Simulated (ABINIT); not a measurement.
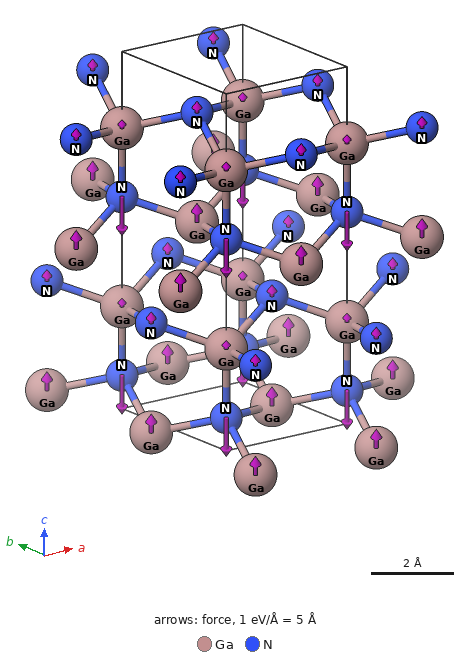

Starting geometry of crystalline GaN (set up in P6_3mc) with the computed forces as purple arrows. A ball-and-stick model of the cell of the calculation, seen from a free direction.

The run lets cell and atoms move.

Level of theory: Kohn-Sham DFT of a periodic cell, LDA, JTH PAW LDA v2.0 (ABINIT).

The input:
```
# Pseudopotentials
pp_dirpath "./"
pseudos "Ga.LDA_PW-JTH.xml, N.LDA_PW-JTH.xml"

# Structure
acell 3.2115377864 3.2115377865 10.35684 Angstrom
rprim
     1.0000000000     0.0000000000     0.0000000000
    -0.5000000000     0.8660254038     0.0000000000
     0.0000000000     0.0000000000     1.0000000000
ntypat 2
znucl 31 7
natom 8
typat 1 1 1 1 2 2 2 2
xred
     0.0000000000     0.0000000000     0.7858680000
     0.6666666667     0.3333333333     0.0373490000
     0.3333333333     0.6666666667     0.5373490000
     0.0000000000     0.0000000000     0.2858680000
     0.0000000000     0.0000000000     0.0930380000
     0.6666666667     0.3333333333     0.3437450000
     0.0000000000     0.0000000000     0.5930380000
     0.3333333333     0.6666666667     0.8437450000
chkprim 0
chksymtnons 0
tolsym 1.0e-6

# Plane-wave basis
ecut 707.496042 eV
pawecutdg 48.0

# k points
kptopt 1
ngkpt 5 5 2
nshiftk 1
shiftk 0.0 0.0 0.0

# Exchange and correlation
ixc 7

# Bands and occupations
nband 44
occopt 3
tsmear 0.05 eV

# SCF cycle
nstep 100
tolvrs 1.0e-9

# Output
iomode 3
prtwf 0
prtden 0
prteig 0
prtebands 0
enunit 2
prtvol 2

# Relaxation
ionmov 2
ntime 60
tolmxf 0.0005
optcell 2
dilatmx 1.08
ecutsm 0.5
```

Run as
```bash
abinit run.abi > log 2>&1
```

Is this structure relaxed? If not, where do the atoms go?

Answer. It isn't relaxed: the largest force vector, on N atoms, is 0.23 eV/Å. The final displacements have little in common with the starting forces (cosine between the two patterns −0.18). Over 10 geometry steps the energy falls by 0.328 eV per cell of the calculation. The largest force component goes from 0.23 to 0.023 eV/Å. The pressure goes from −11.02 to 0.01 GPa. The largest moves relative to the cell, 0.11 Å, are those of N atoms. Largest moves by element: N 0.11 Å, Ga 0.09 Å. Cell: a = b 3.212 → 3.096 Å (−3.6 %), c 10.357 → 10.221 Å (−1.3 %). Volume −8.3 %. Some distances before and after: Ga–N 1.997 → 1.926 Å, Ga–N 1.942 → 1.911 Å, Ga–N 1.949 → 1.933 Å. Bond angles that change, for instance: Ga–N–Ga 111.0° → 106.4°, N–Ga–N 111.0° → 106.4°, N–Ga–N 107.9° → 112.4°. The space group stays P6_3mc (No. 186).

Time and hardware: the LDA cell relaxation behind this (8 atoms in its input) needed 13 min of wall time on one thread of Intel Xeon 6975P-C (Granite Rapids). The host was shared with other jobs, which can slow a run.
